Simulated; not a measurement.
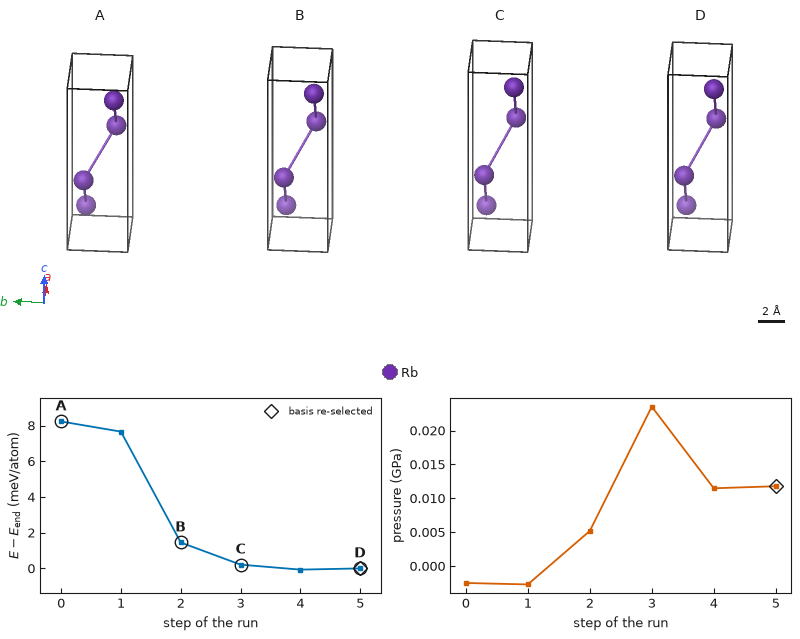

Frames of a relaxation of a crystal of Rb (set up in Pnma), marked on the history of the run. The picture is a ball-and-stick view of the cell of the calculation, seen from a free direction.

The calculation used DFT r2SCAN, scalar-relativistic, plane waves, PAW. Set-up: plane-wave cutoff 500 eV; k-point mesh 8 × 10 × 4; occupations gaussian; smearing width 0.1 eV; no spin polarisation; cell and atoms relaxed; force threshold 0.005 eV/Å; at most 80 steps.

Q: Describe the path.

A: Over 4 accepted moves (5 points after the start) the energy falls by 8.2 meV per atom. Largest force component: 0.0059 eV/Å at the start, 0.00025 eV/Å at the end. Pressure: 0.00 GPa at the start and 0.01 GPa at the end. At 1 point the geometry stayed and the basis and grid were re-selected for the new cell (energy shift of 0.1 meV per atom at most each time). The largest moves relative to the cell, 0.029 Å, are those of Rb atoms. Cell: a 5.405 → 4.982 Å (−7.8 %), b 4.810 → 4.747 Å (−1.3 %), c 14.969 → 16.275 Å (+8.7 %). Volume −1.1 %. Near-neighbour distances that change, for instance: Rb–Rb 5.405 → 4.982 Å, Rb–Rb 5.039 → 5.195 Å, Rb–Rb 4.777 → 4.922 Å, Rb–Rb 5.092 → 5.196 Å. The space group (tolerance 0.01 Å) goes from Pnma (No. 62) to Cmcm (No. 63). The run took 9.4 min on 1 thread of Intel(R) Xeon(R) Platinum 8259CL CPU @ 2.50GHz (Skylake/Cascade Lake), on a shared host, peak memory 1.7 GiB. Energy changes below include the shifts from bases selected anew. From step 0 to 2: Rb atoms move most (0.02 Å), volume −0.7 %, energy −6.8 meV per atom. From step 2 to 3: volume −1.0 %, energy −1.2 meV per atom. From step 3 to 5: volume +0.6 %, energy −0.2 meV per atom.

| step | E − E(0), meV/atom | largest force component, eV/Å | pressure, GPa | volume, Å³/atom | note |
| --- | --- | --- | --- | --- | --- |
| 0 | 0.00 | 0.0059 | 0.00 | 97.294 |  |
| 1 | -0.57 | 0.0053 | 0.00 | 97.271 |  |
| 2 | -6.78 | 0.0012 | 0.01 | 96.633 |  |
| 3 | -8.02 | 0.0012 | 0.02 | 95.694 |  |
| 4 | -8.29 | 0.0005 | 0.01 | 96.222 |  |
| 5 | -8.23 | 0.0003 | 0.01 | 96.222 | same geometry, new basis |
